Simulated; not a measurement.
## Mending a single-point calculation on CoSi₂

System: CoSi₂ (3 atoms in the cell).
Method of run A: DFT, PBEsol, plane waves, PAW, PAW set soft_1, no spin polarisation.

The structure derives from an entry of the Crystallography Open Database. Some settings of this run were made unusual or wrong on purpose. Text and figures count atoms from 1; the logs count them from 0 in places.

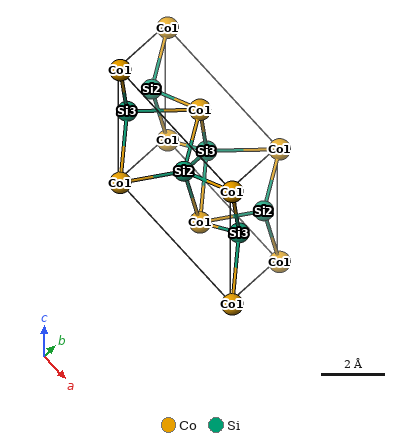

**Figure 1.** The structure (ball-and-stick view of the cell 2 times as large as that of the calculation, set on its symmetry axes, seen slightly off an axis; atoms are numbered from 1 in the order of the input).

The input, run A:
```yaml
crystal:
  lattice:
    - [0.0, 2.6563531747, 2.6563531747]
    - [2.6563531747, 0.0, 2.6563531747]
    - [2.6563531747, 2.6563531747, 0.0]
  atoms:
    - { symbol: Co, position: [0.0200930866, -0.0200930866, -0.0200930866] }
    - { symbol: Si, position: [0.2191870792, 0.2808129208, 0.2613501474] }
    - { symbol: Si, position: [0.7386498526, 0.7613501474, 0.7808129208] }
basis:
  ecutwfc: 520.0
kpoints:
  mp_grid: { grid: [1, 1, 1] }
hamiltonian:
  xc: pbesol
  pseudopotentials: { kind: paw, paw: { folder: soft_1 } }
scf:
  occupations: { method: gaussian, width: 0.15 }
  max_iter: 75
output:
  forces: true
  eigenvalues: true
  stress: true
```

Launched with:
```bash
dft run input.yaml --threads 2 --pin off --max-ram 4096MiB --backend cpu --events-out ev --progress --plain --runs-dir out
```

Hardware: 2 threads of Arm Neoverse N1, 98 GiB of memory available, shared host.

Output, shortened to warnings, some set-up lines, iterations and results (run A):
```
Warning: [file] the record states the generating functional pbe (its physics header spells it `PBE`), which answers neither for hamiltonian.xc's functional nor for the pbesol family's — results may be inconsistent (PPs are generated against a specific XC)
Warning: [file] the record states the generating functional pbe (its physics header spells it `PBE`), which answers neither for hamiltonian.xc's functional nor for the pbesol family's — results may be inconsistent (PPs are generated against a specific XC)
Basis set: ecut = 520 eV, 965 PW (Γ), exchange–correlation on 60×60×60 points (8 copies of the dense FFT grid, shifted against one another)
Symmetry: 2 space group operations
k-points: 1
Initial density: superposition of atomic densities (chi_scale 0.1, normalization cell, long waves kept (reshape's long-wave potential 0.00 eV rms))
[...]
SCF iter   1: F=—  HF=-6317.713623 eV  |F-HF|=—  |Δ(HF+E_count)|=         —  Δρ=1.29e-1  dr2=6.05e0  ethr=3.10e-3  ⟨swp⟩=4.0  Hψ=75  notcnv=0
SCF iter   2: F=—  HF=-6316.742916 eV  |F-HF|=—  |Δ(HF+E_count)|=   9.71e-1  Δρ=5.84e-2  dr2=1.25e0  ethr=3.10e-3  ⟨swp⟩=3.0  Hψ=37  notcnv=0
SCF iter   3: F=—  HF=-6317.070579 eV  |F-HF|=—  |Δ(HF+E_count)|=   3.28e-1  Δρ=8.15e-2  dr2=2.97e0  ethr=3.10e-3  ⟨swp⟩=2.0  Hψ=30  notcnv=0
SCF iter   4: F=—  HF=-6316.584060 eV  |F-HF|=—  |Δ(HF+E_count)|=   4.87e-1  Δρ=2.06e-2  dr2=1.55e-1  ethr=3.10e-3  ⟨swp⟩=2.0  Hψ=28  notcnv=0
SCF iter   5: F=—  HF=-6316.568720 eV  |F-HF|=—  |Δ(HF+E_count)|=   1.53e-2  Δρ=7.85e-3  dr2=1.89e-2  ethr=6.19e-4  ⟨swp⟩=1.0  Hψ=17  notcnv=0
SCF iter   6: F=—  HF=-6316.570441 eV  |F-HF|=—  |Δ(HF+E_count)|=   1.72e-3  Δρ=4.72e-3  dr2=6.77e-3  ethr=7.57e-5  ⟨swp⟩=1.0  Hψ=17  notcnv=0
SCF iter   7: F=—  HF=-6316.570585 eV  |F-HF|=—  |Δ(HF+E_count)|=   1.44e-4  Δρ=1.39e-3  dr2=5.72e-4  ethr=2.71e-5  ⟨swp⟩=2.0  Hψ=25  notcnv=0
SCF iter   8: F=—  HF=-6316.570647 eV  |F-HF|=—  |Δ(HF+E_count)|=   6.19e-5  Δρ=6.17e-4  dr2=9.53e-5  ethr=2.29e-6  ⟨swp⟩=3.0  Hψ=30  notcnv=0
SCF iter   9: F=—  HF=-6316.570672 eV  |F-HF|=—  |Δ(HF+E_count)|=   2.51e-5  Δρ=1.36e-4  dr2=5.31e-6  ethr=3.81e-7  ⟨swp⟩=2.0  Hψ=18  notcnv=0
SCF iter  10: F=—  HF=-6316.570672 eV  |F-HF|=—  |Δ(HF+E_count)|=   3.47e-7  Δρ=8.23e-5  dr2=2.22e-6  ethr=2.12e-8  ⟨swp⟩=2.0  Hψ=25  notcnv=0
SCF iter  11: F=—  HF=-6316.570672 eV  |F-HF|=—  |Δ(HF+E_count)|=   2.07e-7  Δρ=2.49e-5  dr2=2.43e-7  ethr=8.89e-9  ⟨swp⟩=2.0  Hψ=18  notcnv=0
SCF iter  12: F=-6316.570672 eV  HF=-6316.570672 eV  |F-HF|=7.65e-9  |Δ(HF+E_count)|=   1.07e-8  Δρ=6.14e-6  dr2=1.37e-8  ethr=4.00e-10  ⟨swp⟩=5.0  Hψ=61  notcnv=0
SCF 1 converged in 12 iterations: F = -6316.570672 eV  dr2 = 1.37e-8
SCF converged after 12 iterations
Free energy (F): -6316.570672 eV
Harris-Foulkes:  -6316.570672 eV  (|F-HF|=7.65e-9)
Internal energy: -6316.418359 eV  (E = F + TS)
E sigma→0 (E₀):  -6316.494516 eV
Entropy (-TS):   -0.152313 eV (-50.771 meV/atom)
Fermi energy:    16.268638 eV
--- Per-component energies (eV) ---
  E_band       = -260.114523
  E_kinetic    = 412.276841
  E_local      = -3906.624036  (includes V_loc(G=0)·N_el)
  E_nonlocal   = 496.815623
  E_hartree    = 1766.841242
  E_xc         = -212.605098
  E_vxc        = -225.113309  (∫ρ·V_xc dr)
  E_paw        = -2541.572921  (= ΣΔE_a)
  E_vpaw       = -571.155903  (= ΣTr[D̂ρ^β])
  E_aug_tail   = -0.000046  (compensation charges beyond the density's cutoff)
  E_ewald      = -2331.801506
  E_core_change = 0.251541  (= ΣΔE_core)
  E_smearing   = -0.152313  (= −TS)
  E_closure    = -0.000000  (closes the sum)
  Σ components = -6316.570672   (vs F -6316.570672, Δ=0.00e0)
--- Forces (eV/Å), atoms counted from 1 ---
  atom   1  Co    -8.16423653     0.00000000     0.58137488
  atom   2  Si     4.08211063    -0.20449453    -0.29065969
  atom   3  Si     4.08211063     0.20449453    -0.29065969
  max |Σ_I F_I| component: 5.55e-5 eV/Å
--- Stress (GPa, compression-positive) ---
      102.364395       0.000000      16.058929
        0.000000     105.860851       0.000000
       16.058930       0.000000     107.672163
  P = ⅓ Tr σ = 105.2991 GPa (1052.991 kbar)
```

> Diagnose this run and give a change of the input that cures it.

This input holds a deliberate fault: one k-point for a small cell (`kpoints.mp_grid.grid`). One point cannot sample the zone of a small cell. The program still converged, but the numbers can't be taken as results for the intended system. Warnings of the run: the PAW datasets were made with another functional.

A run of the same system that converges differs from this input as follows (lines with − go, lines with + come):
```diff
-  mp_grid: { grid: [1, 1, 1] }
+  mp_grid: { grid: [14, 14, 14] }
-  max_iter: 75
```

Output, shortened to warnings, some set-up lines, iterations and results (run B):
```
Warning: [file] the record states the generating functional pbe (its physics header spells it `PBE`), which answers neither for hamiltonian.xc's functional nor for the pbesol family's — results may be inconsistent (PPs are generated against a specific XC)
Warning: [file] the record states the generating functional pbe (its physics header spells it `PBE`), which answers neither for hamiltonian.xc's functional nor for the pbesol family's — results may be inconsistent (PPs are generated against a specific XC)
Basis set: ecut = 520 eV, 965 PW (Γ), exchange–correlation on 60×60×60 points (8 copies of the dense FFT grid, shifted against one another)
Symmetry: 2 space group operations
k-points: 744 of 2744 (time reversal used)
Initial density: superposition of atomic densities (chi_scale 0.1, normalization cell, long waves kept (reshape's long-wave potential 0.00 eV rms))
[...]
SCF iter   1: F=—  HF=-6338.754699 eV  |F-HF|=—  |Δ(HF+E_count)|=         —  Δρ=1.43e-1  dr2=8.57e0  ethr=3.10e-3  ⟨swp⟩=5.1  Hψ=65363  notcnv=0
SCF iter   2: F=—  HF=-6337.931324 eV  |F-HF|=—  |Δ(HF+E_count)|=   8.23e-1  Δρ=6.05e-2  dr2=2.14e0  ethr=3.10e-3  ⟨swp⟩=2.2  Hψ=25095  notcnv=0  defer=170
SCF iter   3: F=—  HF=-6337.428782 eV  |F-HF|=—  |Δ(HF+E_count)|=   5.03e-1  Δρ=2.26e-2  dr2=2.58e-1  ethr=3.10e-3  ⟨swp⟩=2.2  Hψ=22217  notcnv=0  defer=170
SCF iter   4: F=—  HF=-6337.397929 eV  |F-HF|=—  |Δ(HF+E_count)|=   3.09e-2  Δρ=1.04e-2  dr2=2.84e-2  ethr=1.03e-3  ⟨swp⟩=2.0  Hψ=21306  notcnv=0  defer=159
SCF iter   5: F=—  HF=-6337.397632 eV  |F-HF|=—  |Δ(HF+E_count)|=   2.97e-4  Δρ=4.70e-3  dr2=9.29e-3  ethr=1.14e-4  ⟨swp⟩=1.2  Hψ=13303  notcnv=0  defer=153
SCF iter   6: F=—  HF=-6337.396528 eV  |F-HF|=—  |Δ(HF+E_count)|=   1.10e-3  Δρ=1.41e-3  dr2=1.01e-3  ethr=3.72e-5  ⟨swp⟩=1.0  Hψ=12532  notcnv=0  defer=153
SCF iter   7: F=—  HF=-6337.396416 eV  |F-HF|=—  |Δ(HF+E_count)|=   1.12e-4  Δρ=1.69e-4  dr2=1.85e-5  ethr=4.03e-6  ⟨swp⟩=1.6  Hψ=15312  notcnv=0  defer=153
SCF iter   8: F=—  HF=-6337.396411 eV  |F-HF|=—  |Δ(HF+E_count)|=   5.21e-6  Δρ=2.81e-5  dr2=3.61e-7  ethr=7.38e-8  ⟨swp⟩=2.5  Hψ=17825  notcnv=0  defer=153
SCF iter   9: F=-6337.396411 eV  HF=-6337.396411 eV  |F-HF|=4.73e-9  |Δ(HF+E_count)|=   3.30e-8  Δρ=5.56e-6  dr2=1.18e-8  ethr=4.00e-10  ⟨swp⟩=6.9  Hψ=65343  notcnv=0
SCF 1 converged in 9 iterations: F = -6337.396411 eV  dr2 = 1.18e-8
SCF converged after 9 iterations
Free energy (F): -6337.396411 eV
Harris-Foulkes:  -6337.396411 eV  (|F-HF|=4.73e-9)
Internal energy: -6337.384087 eV  (E = F + TS)
E sigma→0 (E₀):  -6337.390249 eV
Entropy (-TS):   -0.012323 eV (-4.108 meV/atom)
Fermi energy:    13.193120 eV
--- Per-component energies (eV) ---
  E_band       = -277.946434
  E_kinetic    = 386.785680
  E_local      = -3894.955251  (includes V_loc(G=0)·N_el)
  E_nonlocal   = 482.620685
  E_hartree    = 1766.233075
  E_xc         = -209.094782
  E_vxc        = -221.516801  (∫ρ·V_xc dr)
  E_paw        = -2537.423477  (= ΣΔE_a)
  E_vpaw       = -563.342787  (= ΣTr[D̂ρ^β])
  E_aug_tail   = -0.000053  (compensation charges beyond the density's cutoff)
  E_ewald      = -2331.801506
  E_core_change = 0.251541  (= ΣΔE_core)
  E_smearing   = -0.012323  (= −TS)
  E_closure    = -0.000000  (closes the sum)
  Σ components = -6337.396411   (vs F -6337.396411, Δ=0.00e0)
--- Forces (eV/Å), atoms counted from 1 ---
  atom   1  Co     2.74643953     0.00000000     0.51682838
  atom   2  Si    -1.37320694     0.67623495    -0.25841440
  atom   3  Si    -1.37320694    -0.67623495    -0.25841440
  max |Σ_I F_I| component: 2.56e-5 eV/Å
--- Stress (GPa, compression-positive) ---
        2.767610       0.000000       4.416126
        0.000000       5.722244       0.000000
        4.416127       0.000000       5.303072
  P = ⅓ Tr σ = 4.5976 GPa (45.976 kbar)
```

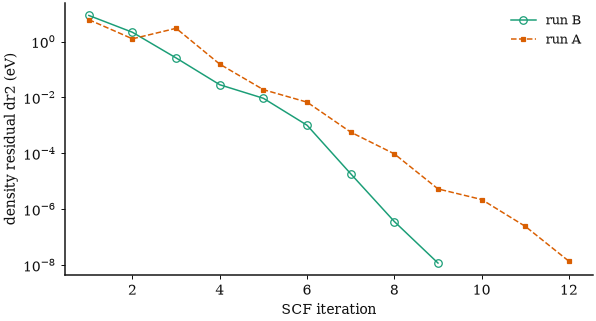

**Figure 2.** Convergence of the two runs: density residual dr2 against the SCF iteration. Run B takes 9 iterations in all, and run A takes 12.

The two runs side by side:

```tsv
quantity	run A	run B
outcome	converged	converged
free energy per atom (eV)	−2105.5236	−2112.4655
energy per atom, smearing taken to zero (eV)	−2105.4982	−2112.4634
gap on the mesh (eV)	0.00	0.00
pressure (GPa)	105.30	4.60
largest force (eV/Å)	8.185	2.795
SCF iterations	12	9
irreducible k-points	1	744
plane waves at Γ	965	965
wall time (shared host)	0.8 s	57 s
```

The free energy of run B is 6941.9 meV per atom lower, which comes mainly from the change of mesh; a solver setting shouldn't move a converged energy. The pressure goes from 105.30 to 4.60 GPa. The largest force goes from 8.185 to 2.795 eV/Å. The SCF takes 9 iterations against 12. The irreducible k-points go from 1 to 744.

Notes on run B: Warnings of the run: the PAW datasets were made with another functional. The run has no spin polarisation, so a magnetic state may lie lower.
